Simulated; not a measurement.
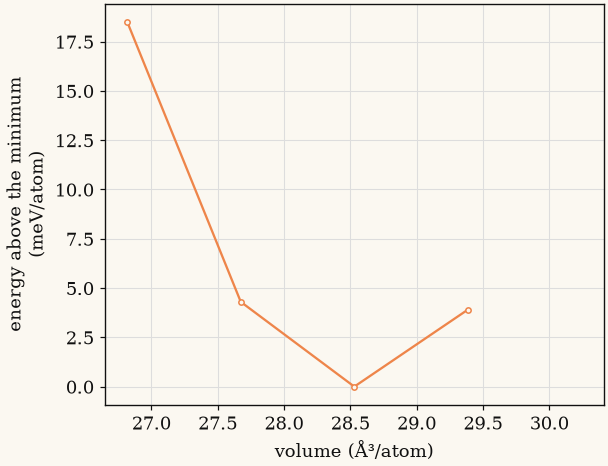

The figure shows the energy above the minimum against volume for GaSb, space group F-43m (No. 216).

Starting cell:
```
Ga Sb
1.0
     0.00000    3.05561    3.05561
     3.05561    0.00000    3.05561
     3.05561    3.05561    0.00000
Ga Sb
1 1
Direct
  0.00000 0.00000 0.00000
  0.25000 0.25000 0.25000
```

Calculation: third-order Birch-Murnaghan fit to density functional energies at scaled volumes of the given relaxed cell, shape and atoms relaxed at each volume (as far as symmetry leaves them free); energies count from the fitted minimum; plane waves with PAW datasets, Γ-centred k mesh. Level: PBEsol, no spin polarisation.

```csv
setting,value
wave cutoff,420 eV
k mesh,12×12×12
occupations,Gaussian
smearing width,0.1 eV
```

The point at volume 30.241 Å³/atom is left out of the plot. What does the calculation give there?

| volume (Å³/atom) | energy above the minimum (meV/atom) |
| --- | --- |
| 30.241 | 14.8 |

Caveats: a crossing between the sampled k points may be missed; the gap is small or closes, and spin-orbit coupling could change it.

Wall time of the runs with 2 atoms in the input, where recorded: PBEsol single point (4 runs), 6.3 to 8.2 s each on one thread of Arm Neoverse V1; PBEsol cell relaxation, 30 s on one thread of Arm Neoverse V2. This isn't a like-for-like benchmark. The hosts were shared with other jobs. The program was a development build.
